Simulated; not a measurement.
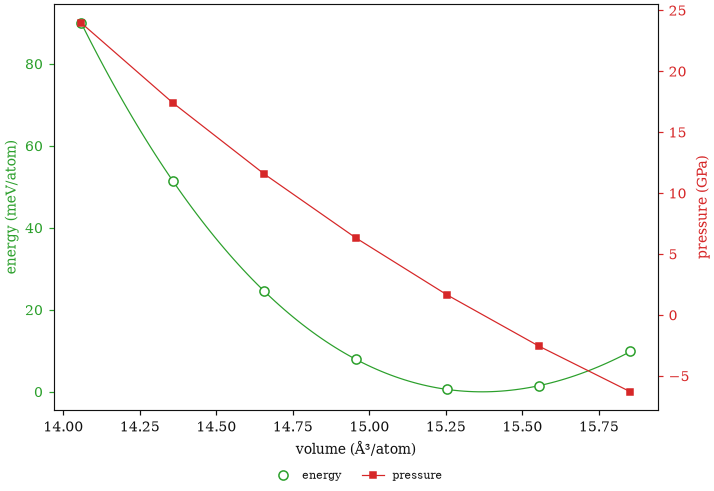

The figure shows the energy and pressure against volume for HfRh₃, space group Pm-3m (No. 221).

Cell as given: a = 3.911 Å, b = 3.911 Å, c = 3.911 Å, α = 90.00°, β = 90.00°, γ = 90.00°; 4 atoms.

How it was computed, with an electronic-structure code: plane-wave DFT, no spin polarisation; energies at scaled volumes of the given cell, shape and fractions fixed, counted from the fit's minimum, third-order Birch-Murnaghan fit. Level: PBE.

- k mesh: 7×7×7
- occupations: Fermi–Dirac
- smearing width: 0.05 eV
- potentials: built-in PAW
- wave cutoff: 420 eV
- density cutoff: 1680 eV

Tabulate the plotted points.

```
volume (Å³/atom)  energy (meV/atom)  pressure (GPa)
           14.06              90.01           23.97
           14.36              51.49           17.42
           14.66              24.54           11.57
           14.96               7.93            6.33
           15.25               0.58            1.64
           15.55               1.49           -2.55
           15.85               9.84           -6.30
```

Cost: the PBE equation of state behind this (4 atoms in its input) took 15 s (wall time) on 2 threads of Arm Neoverse V1. The host was shared, so the time is rough. The program was a development build.
